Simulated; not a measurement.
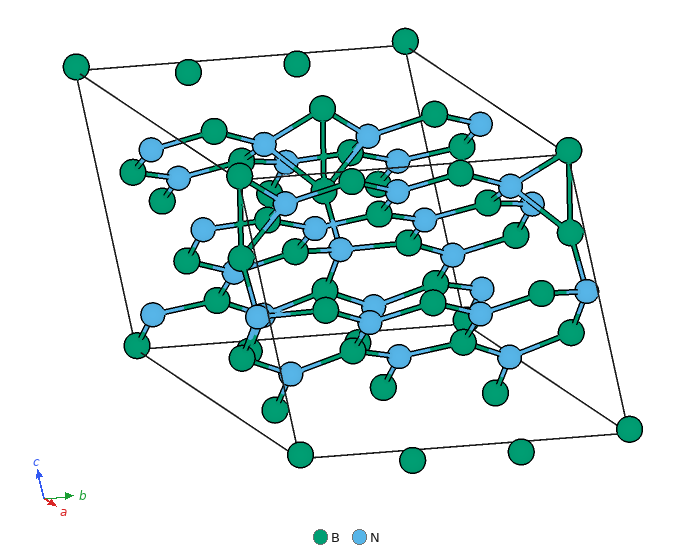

Ball-and-stick drawing of the structure, looking slightly off an axis. The lines enclose the conventional unit cell; boundary atoms appear with their images. Cell: a = 10.949 Å, b = 7.523 Å, c = 6.679 Å, α = 90.00°, β = 127.59°, γ = 90.00°.

Describe the crystal.

The stoichiometry is B$_{13}$N$_{12}$. It is base-centred monoclinic, space group Cm (No. 8). One cell contains 26 B, 24 N, 50 atoms in all. Counting contacts within bonding distance, the coordination numbers are B 3 to 4 (mean 3.2) and N 3 to 4 (mean 3.2). The bonds build a three-dimensional framework.

Origin of the cell: a structure listed in the Materials Project, repeated into a supercell with a point defect put in. The atoms were relaxed in a fixed cell with the program, DFT PBE+D3(BJ), scalar-relativistic, plane waves, PAW.

Cost: the PBE+D3(BJ) relaxation behind this (25 atoms in its input) needed 90 s on 4 threads of Arm Neoverse V2, with a peak memory of 0.66 GiB. The host was shared, so the time is rough. The program was a development build.
